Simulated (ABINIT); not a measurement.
## FeSi$_{2}$: hubbard response calculation (part 1 of 3)

FeSi$_{2}$ (3 atoms in the cell), computed with Kohn-Sham DFT of a periodic cell, LDA, DFT+U, JTH PAW LDA v2.0, spin-polarised (ABINIT 10.8.3).

The structure derives from an entry of the Crystallography Open Database.

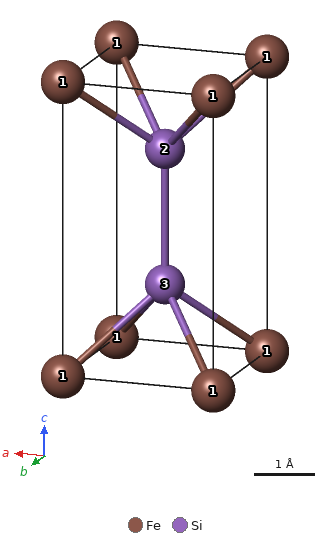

*The structure (ball-and-stick view of the cell of the calculation, seen at an oblique angle; atoms are numbered from 1 in the order of the input).*

Near neighbours in the crystal (not all of them lie inside the picture): Fe has 8 Si at 2.35 Å; Si has 4 Fe at 2.35 Å and 1 Si at 2.36 Å.

**The input**
```
# Datasets
ndtset 2

# Pseudopotentials
pp_dirpath "./"
pseudos "Fe.LDA_PW-JTH.xml, Si.LDA_PW-JTH.xml"

# Structure
acell 2.684 2.684 5.128 Angstrom
rprim
     1.0000000000     0.0000000000     0.0000000000
     0.0000000000     1.0000000000     0.0000000000
     0.0000000000     0.0000000000     1.0000000000
ntypat 2
znucl 26 14
natom 3
typat 1 2 2
xred
            0.0            0.0            0.0
            1/2            1/2   0.7300000000
            1/2            1/2   0.2700000000

# Plane-wave basis
ecut 26.0
pawecutdg 48.0

# k points
kptopt 2
ngkpt 5 5 2
nshiftk 1
shiftk 0.0 0.0 0.0

# Exchange and correlation
ixc 7

# Bands and occupations
nband 17
occopt 3
tsmear 0.05 eV

# Spin
nsppol 2
spinat
     0.0000000000     0.0000000000     3.0000000000
     0.0000000000     0.0000000000     0.0000000000
     0.0000000000     0.0000000000     0.0000000000
nsym 1

# DFT+U
usepawu 1
lpawu 2 -1
upawu 4.0 0.0 eV
jpawu 0.0 0.0 eV
dmatpuopt 2

# SCF cycle
nstep 120
tolvrs 1.0e-9

# Output
prteig 0
prtebands 0
prtden 0
prtwf 0

# Linear response
irdwfk 1
macro_uj 1
pawujat 1
pawujv1 -0.1 eV
pawujv2 0.1 eV
```

**File gs.abi**
```
# Pseudopotentials
pp_dirpath "./"
pseudos "Fe.LDA_PW-JTH.xml, Si.LDA_PW-JTH.xml"

# Structure
acell 2.684 2.684 5.128 Angstrom
rprim
     1.0000000000     0.0000000000     0.0000000000
     0.0000000000     1.0000000000     0.0000000000
     0.0000000000     0.0000000000     1.0000000000
ntypat 2
znucl 26 14
natom 3
typat 1 2 2
xred
            0.0            0.0            0.0
            1/2            1/2   0.7300000000
            1/2            1/2   0.2700000000

# Plane-wave basis
ecut 26.0
pawecutdg 48.0

# k points
kptopt 2
ngkpt 5 5 2
nshiftk 1
shiftk 0.0 0.0 0.0

# Exchange and correlation
ixc 7

# Bands and occupations
nband 17
occopt 3
tsmear 0.05 eV

# Spin
nsppol 2
spinat
     0.0000000000     0.0000000000     3.0000000000
     0.0000000000     0.0000000000     0.0000000000
     0.0000000000     0.0000000000     0.0000000000
nsym 1

# DFT+U
usepawu 1
lpawu 2 -1
upawu 4.0 0.0 eV
jpawu 0.0 0.0 eV
dmatpuopt 2

# SCF cycle
nstep 120
tolvrs 1.0e-9

# Output
prteig 0
prtebands 0
prtden 0
```

Launched with:
```bash
abinit gs.abi > log 2>&1
ln -s gso_WFK runi_DS1_WFK
ln -s gso_WFK runi_DS2_WFK
abinit run.abi > log 2>&1
lruj runo_DS1_LRUJ.nc runo_DS2_LRUJ.nc > lruj.log 2>&1
```

**The program's output**
```
.Version 10.8.3 of ABINIT
 DATASET    1 : space group P1 (#  1); Bravais aP (primitive triclinic)
================================================================================
 Values of the parameters that define the memory need for DATASET  1.
     intxc =       0    ionmov =       0      iscf =      17    lmnmax =      18
     lnmax =       6     mgfft =      48  mpssoang =       3    mqgrid =    3023
     natom =       3  nloc_mem =       2    nspden =       2   nspinor =       1
    nsppol =       2      nsym =       1    n1xccc =       1    ntypat =       2
    occopt =       3   xclevel =       1
       mpw =        1590          nfft =       27648          nkpt =          26
 PAW method is used; the additional fine FFT grid is defined by:
   mgfftf=        64    nfftf =     65536
================================================================================
================================================================================

 DATASET    2 : space group P1 (#  1); Bravais aP (primitive triclinic)
================================================================================
 Values of the parameters that define the memory need for DATASET  2.
     intxc =       0    ionmov =       0      iscf =      17    lmnmax =      18
     lnmax =       6     mgfft =      48  mpssoang =       3    mqgrid =    3023
     natom =       3  nloc_mem =       2    nspden =       2   nspinor =       1
    nsppol =       2      nsym =       1    n1xccc =       1    ntypat =       2
    occopt =       3   xclevel =       1
       mpw =        1590          nfft =       27648          nkpt =          26
 PAW method is used; the additional fine FFT grid is defined by:
   mgfftf=        64    nfftf =     65536
================================================================================
================================================================================

--------------------------------------------------------------------------------
------------- Echo of variables that govern the present computation ------------
--------------------------------------------------------------------------------
 -outvars: echo values of preprocessed input variables --------
            acell      5.0720249219E+00  5.0720249219E+00  9.6905155737E+00 Bohr
              amu      5.58470000E+01  2.80855000E+01
         atvshift1      -0.00367   -0.00367   -0.00367   -0.00367   -0.00367
                        -0.00367   -0.00367   -0.00367   -0.00367   -0.00367
                         0.00000    0.00000    0.00000    0.00000    0.00000
                         0.00000    0.00000    0.00000    0.00000    0.00000
                         0.00000    0.00000    0.00000    0.00000    0.00000
                         0.00000    0.00000    0.00000    0.00000    0.00000
         atvshift2       0.00367    0.00367    0.00367    0.00367    0.00367
                         0.00367    0.00367    0.00367    0.00367    0.00367
                         0.00000    0.00000    0.00000    0.00000    0.00000
                         0.00000    0.00000    0.00000    0.00000    0.00000
                         0.00000    0.00000    0.00000    0.00000    0.00000
                         0.00000    0.00000    0.00000    0.00000    0.00000
           diemix      4.50000000E-01
             ecut      2.60000000E+01 Hartree
           irdwfk           1
              ixc           7
           jdtset        1    2
           kptopt           2
         kptrlatt        5    0    0      0    5    0      0    0    2
          kptrlen      1.93810311E+01
            lpawu           2      -1
         macro_uj        1
            natom           3
            nband          17
        natvshift        5
           ndtset           2
            ngfft          24      24      48
          ngfftdg          32      32      64
             nkpt          26
           nspden           2
           nsppol           2
            nstep         120
             nsym           1
           ntypat           2
           occopt           3
        pawecutdg      4.80000000E+01 Hartree
           pawujv1    -3.6749322176E-03 Hartree
           pawujv2     3.6749322176E-03 Hartree
           prtden           0
        prtebands           0
           prteig           0
            prtwf           0
          spgroup           1
           spinat      0.0000000000E+00  0.0000000000E+00  3.0000000000E+00
                       0.0000000000E+00  0.0000000000E+00  0.0000000000E+00
                       0.0000000000E+00  0.0000000000E+00  0.0000000000E+00
           tolvrs      1.00000000E-09
           tsmear      1.83746611E-03 Hartree
            typat      1  2  2
            upawu      1.46997289E-01  0.00000000E+00 Hartree
          usepawu           1
           useylm           1
           xangst      0.0000000000E+00  0.0000000000E+00  0.0000000000E+00
                       1.3420000000E+00  1.3420000000E+00  3.7434400000E+00
                       1.3420000000E+00  1.3420000000E+00  1.3845600000E+00
            xcart      0.0000000000E+00  0.0000000000E+00  0.0000000000E+00
                       2.5360124610E+00  2.5360124610E+00  7.0740763688E+00
                       2.5360124610E+00  2.5360124610E+00  2.6164392049E+00
             xred      0.0000000000E+00  0.0000000000E+00  0.0000000000E+00
                       5.0000000000E-01  5.0000000000E-01  7.3000000000E-01
                       5.0000000000E-01  5.0000000000E-01  2.7000000000E-01
            znucl       26.00000   14.00000

================================================================================

 chkinp: Checking input parameters for consistency, jdtset=   1.

 chkinp: Checking input parameters for consistency, jdtset=   2.

================================================================================
== DATASET  1 ==================================================================

--- !DatasetInfo
iteration_state: {dtset: 1, }
dimensions: {natom: 3, nkpt: 26, mband: 17, nsppol: 2, nspinor: 1, nspden: 2, mpw: 1590, }
cutoff_energies: {ecut:  26.0, pawecutdg:  48.0, }
electrons: {nelect:   2.40000000E+01, charge:   0.00000000E+00, occopt:   3.00000000E+00, tsmear:   1.83746611E-03, }
meta: {optdriver: 0, ionmov: 0, optcell: 0, iscf: 17, paral_kgb: 0, }
...

 Exchange-correlation functional for the present dataset will be:
  LDA: Perdew-Wang 92 LSD fit to Ceperley-Alder data - ixc=7
  J.P.Perdew and Y.Wang, PRB 45, 13244 (1992)

 Real(R)+Recip(G) space primitive vectors, cartesian coordinates (Bohr,Bohr^-1):
 R(1)=  5.0720249  0.0000000  0.0000000  G(1)=  0.1971599  0.0000000  0.0000000
 R(2)=  0.0000000  5.0720249  0.0000000  G(2)=  0.0000000  0.1971599  0.0000000
 R(3)=  0.0000000  0.0000000  9.6905156  G(3)=  0.0000000  0.0000000  0.1031937
 Unit cell volume ucvol=  2.4929275E+02 bohr^3
 Angles (23,13,12)=  9.00000000E+01  9.00000000E+01  9.00000000E+01 degrees

 Coarse grid specifications (used for wave-functions):

 getcut: wavevector=  0.0000  0.0000  0.0000  ngfft=  24  24  48
         ecut(hartree)=     26.000   => boxcut(ratio)=   2.06147

 Fine grid specifications (used for densities):

 getcut: wavevector=  0.0000  0.0000  0.0000  ngfft=  32  32  64
         ecut(hartree)=     48.000   => boxcut(ratio)=   2.02294

--- Pseudopotential description ------------------------------------------------
- pspini: atom type   1  psp file is ./Fe.LDA_PW-JTH.xml
 Pseudopotential format is: paw10
 basis_size (lnmax)=  6 (lmn_size= 18), orbitals=   0   0   1   1   2   2
 Spheres core radius: rc_sph= 2.11531574
 Shapefunction is SIN type: shapef(r)=[sin(pi*r/rshp)/(pi*r/rshp)]**2
 Radius for shape functions =  1.80687083
 Compensation charge density is not taken into account in XC energy/potential

- pspini: atom type   2  psp file is ./Si.LDA_PW-JTH.xml
 Pseudopotential format is: paw10
 basis_size (lnmax)=  4 (lmn_size=  8), orbitals=   0   0   1   1
 Spheres core radius: rc_sph= 1.90944987
 Shapefunction is BESSEL type: shapef(r,l)=aa(1,l)*jl(q(1,l)*r)+aa(2,l)*jl(q(2,l)*r)
 Radius for shape functions =  1.60149249
 Compensation charge density is not taken into account in XC energy/potential

   9.18483174E+02                                ecore*ucvol(ha*bohr**3)
--------------------------------------------------------------------------------

-inwffil : will read wavefunctions from disk file runi_DS1_WFK

 ******************************************
 DFT+U Method used: FLL
 ******************************************

================================================================================

--- !BeginCycle
iteration_state: {dtset: 1, }
solver: {iscf: 17, nstep: 120, nline: 4, wfoptalg: 10, }
tolerances: {tolvrs: 1.00E-09, }
...

     iter   Etot(hartree)      deltaE(h)  residm     nres2   difmagsph maxmagsph
 ETOT  1  -132.51285890914    -1.325E+02 1.007E-04 4.121E-02 1.358E+00 1.358E+00
 ETOT  2  -132.51294766317    -8.875E-05 1.109E-04 1.070E-01 9.101E-03 1.367E+00
 ETOT  3  -132.51279540460     1.523E-04 4.311E-05 6.682E-05 5.224E-03 1.362E+00
 ETOT  4  -132.51280157028    -6.166E-06 9.218E-05 1.580E-04 2.925E-04 1.362E+00
 ETOT  5  -132.51280114621     4.241E-07 2.007E-05 1.791E-05 5.014E-05 1.361E+00
 ETOT  6  -132.51280113808     8.134E-09 8.680E-05 5.248E-06 6.149E-05 1.361E+00
 ETOT  7  -132.51280113886    -7.776E-10 1.662E-05 1.950E-06 1.003E-04 1.361E+00
 ETOT  8  -132.51280114241    -3.553E-09 7.202E-05 4.643E-07 7.322E-05 1.361E+00
 ETOT  9  -132.51280114463    -2.223E-09 1.250E-05 1.825E-07 2.536E-05 1.361E+00
 ETOT 10  -132.51280114701    -2.382E-09 5.826E-05 4.877E-08 5.151E-05 1.361E+00
 ETOT 11  -132.51280114758    -5.645E-10 8.824E-06 1.135E-08 1.426E-05 1.361E+00
 ETOT 12  -132.51280114777    -1.903E-10 4.641E-05 5.533E-09 2.070E-06 1.361E+00
 ETOT 13  -132.51280114784    -6.600E-11 6.861E-06 1.561E-09 1.045E-06 1.361E+00
 ETOT 14  -132.51280114786    -2.836E-11 3.646E-05 8.978E-11 2.491E-06 1.361E+00

 At SCF step   14       nres2   =  8.98E-11 < tolvrs=  1.00E-09 =>converged.

 Cartesian components of stress tensor (hartree/bohr^3)
  sigma(1 1)= -4.33398303E-05  sigma(3 2)= -3.24370345E-12
  sigma(2 2)= -4.33463011E-05  sigma(3 1)= -1.30958492E-10
  sigma(3 3)=  1.81745675E-04  sigma(2 1)=  3.23333828E-10

--- !ResultsGS
iteration_state: {dtset: 1, }
comment   : Summary of ground state results
lattice_vectors:
- [  5.0720249,   0.0000000,   0.0000000, ]
- [  0.0000000,   5.0720249,   0.0000000, ]
- [  0.0000000,   0.0000000,   9.6905156, ]
lattice_lengths: [   5.07202,    5.07202,    9.69052, ]
lattice_angles: [ 90.000,  90.000,  90.000, ] # degrees, (23, 13, 12)
lattice_volume:   2.4929275E+02
convergence: {deltae: -2.836E-11, res2:  8.978E-11, residm:  3.646E-05, diffor: null, }
etotal    :  -1.32512801E+02
entropy   :   0.00000000E+00
fermie    :   3.74223464E-01
cartesian_stress_tensor: # hartree/bohr^3
- [ -4.33398303E-05,   3.23333828E-10,  -1.30958492E-10, ]
- [  3.23333828E-10,  -4.33463011E-05,  -3.24370345E-12, ]
- [ -1.30958492E-10,  -3.24370345E-12,   1.81745675E-04, ]
pressure_GPa:  -9.3225E-01
xred      :
- [  0.0000E+00,   0.0000E+00,   0.0000E+00, Fe]
- [  5.0000E-01,   5.0000E-01,   7.3000E-01, Si]
- [  5.0000E-01,   5.0000E-01,   2.7000E-01, Si]
cartesian_forces: # hartree/bohr
- [ -3.56063686E-09,  -1.78079682E-09,   4.41062342E-09, ]
- [  5.44592229E-10,   5.18700593E-10,  -1.93194937E-04, ]
- [  3.01604463E-09,   1.26209622E-09,   1.93190527E-04, ]
force_length_stats: {min:   5.94163034E-09, max:   1.93194937E-04, mean:   1.28797135E-04, }
...

 Integrated electronic and magnetization densities in atomic spheres:
 ------------------------------------------------------------------------------------------------------------
 Radius=ratsph(iatom), smearing ratsm=  0.0000. Diff(up-dn)=approximate z local magnetic moment.
    Atom    Radius    up_density   dn_density  Total(up+dn)  Diff(up-dn)
    1 Fe   2.11532     8.089575     6.728419     14.817993     1.361156
    2 Si   1.90945     0.757723     0.808622      1.566346    -0.050899
    3 Si   1.90945     0.757723     0.808622      1.566345    -0.050899
 ------------------------------------------------------------------------------------------------------------
  Sum:                 9.605022     8.345663     17.950684     1.259359
 Total magnetization (from the atomic spheres):                1.259359
 Total magnetization (exact up - dn):                          1.117724

 ---------- DFT+U DATA ---------------------------------------------------

 ====== For Atom     1, occupations for correlated orbitals. lpawu =   2

 Atom   1. Occ. for lpawu and for spin  1 =   3.76259
 Atom   1. Occ. for lpawu and for spin  2 =   2.38644
 => On atom   1,  local Mag. for lpawu is       -1.376151

 == Occupation matrix for correlated orbitals:

 Occupation matrix for spin  1
     0.73887   -0.00000   -0.00000   -0.00000   -0.00000
    -0.00000    0.70673    0.00000    0.00000    0.00000
    -0.00000    0.00000    0.78401   -0.00000   -0.00000
    -0.00000    0.00000   -0.00000    0.70673   -0.00000
    -0.00000    0.00000   -0.00000   -0.00000    0.82625

 Occupation matrix for spin  2
     0.69327    0.00000   -0.00000    0.00000    0.00000
     0.00000    0.42653   -0.00000    0.00000   -0.00000
    -0.00000   -0.00000    0.56970    0.00000   -0.00000
     0.00000    0.00000    0.00000    0.42653   -0.00000
     0.00000   -0.00000   -0.00000   -0.00000    0.27041

 ---------- calculate U, (J) start ----------

 All pawujat  ok and equal to   1
 macro_uj=1 and nspden=2: standard determination of Hubbard U-parameter

*********************************************************************
************************  Linear Response U  ************************

 Info printed for perturbed atom:    1

  Perturbations           Occupations
 --------------- -----------------------------
    alpha [eV]     Unscreened      Screened
 --------------- -----------------------------
   0.0000000000   6.1370207115   6.1370207115
  -0.1000000000   6.1566692109   6.1490242264

                    Scalar response functions:
                    Chi0 [eV^-1]:     -0.43663
                    Chi [eV^-1]:      -0.12004

 The scalar U from the two-point regression scheme is   6.04064 eV.
*********************************************************************
*********************************************************************
Note: For more reliable linear regressions of the response
matrices, it is advised that you have more than two points.
See the LRUJ protocol for more information.

 URES      ii    nat       r_max    U(J)[eV]   U_ASA[eV]   U_inf[eV]
 URES       1      1     0.00000     1.51016     1.21499     1.06332
 URES       2      8    12.05640     5.29488     4.25998     3.72820
 URES       3     27    12.05640     5.81720     4.68021     4.09597
 URES       4     64    24.11280     5.94628     4.78406     4.18686
 URES       5    125    24.11280     5.99232     4.82110     4.21927
 URES       6    216    36.16920     6.01268     4.83748     4.23361

 ---------- calculate U, (J) end --------------

================================================================================

 ----iterations are completed or convergence reached----
```
